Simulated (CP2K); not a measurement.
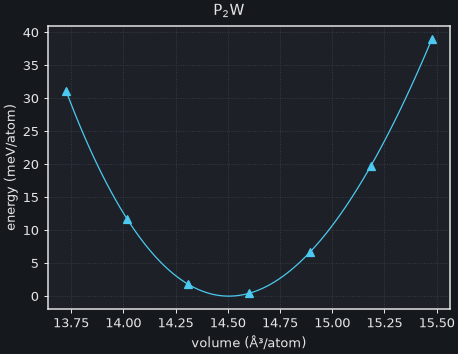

The plot gives the computed energy against volume for P₂W, space group C2/m (No. 12).

Structure:
```cif
data_structure
_symmetry_space_group_name_H-M 'P 1'
_symmetry_Int_Tables_number 1
_cell_length_a 4.5356
_cell_length_b 4.5356
_cell_length_c 7.4660
_cell_angle_alpha 117.356
_cell_angle_beta 117.356
_cell_angle_gamma 40.881
_cell_volume 87.60
loop_
_atom_site_label
_atom_site_type_symbol
_atom_site_fract_x
_atom_site_fract_y
_atom_site_fract_z
_atom_site_occupancy
W1 W 0.15820 0.15820 0.70650 1
W2 W 0.84180 0.84180 0.29350 1
P1 P 0.40120 0.40120 0.60320 1
P2 P 0.59880 0.59880 0.39680 1
P3 P 0.86200 0.86200 0.97590 1
P4 P 0.13800 0.13800 0.02410 1
```

Computed with CP2K 2026.2: DFT in Gaussian orbitals with a plane-wave density, no spin polarisation; energies at scaled volumes of the given cell, shape and fractions fixed, counted from the fit's minimum, third-order Birch-Murnaghan fit. Level: PBEsol.

- k mesh: 9×9×4
- occupations: Fermi–Dirac
- smearing width: 0.05 eV
- potentials: GTH PBE with UZH TZVP basis
- density cutoff: 6123 eV
- program settings: ngrids 4, basis sets W TZVP-MOLOPT-PBE-GTH-q14, basis sets P TZVP-MOLOPT-PBE-GTH-q5, cutoff ry 450 Ry, rel cutoff ry 60 Ry

From this curve and the settings, what does the calculation give for the pressure at the same points?

The pressure falls from 13.46 GPa at volume 13.72 Å³/atom to −12.12 GPa at 15.48 Å³/atom, and changes sign near 14.51 Å³/atom.

```json
{"volume (Å³/atom)": "13.72", "pressure (GPa)": "13.46"}
{"volume (Å³/atom)": "14.02", "pressure (GPa)": "7.96"}
{"volume (Å³/atom)": "14.31", "pressure (GPa)": "3.02"}
{"volume (Å³/atom)": "14.60", "pressure (GPa)": "-1.41"}
{"volume (Å³/atom)": "14.89", "pressure (GPa)": "-5.38"}
{"volume (Å³/atom)": "15.18", "pressure (GPa)": "-8.93"}
{"volume (Å³/atom)": "15.48", "pressure (GPa)": "-12.12"}
```

Limits of the calculation: the atomic fractions, and in a volume scan the shape, are frozen while scaling, which makes layered, chain and framework solids too stiff.

The PBEsol equation of state behind this (6 atoms in its input) took 6.4 min (wall time) on 3 threads of Arm Neoverse V1. The host was shared, so the time is rough.
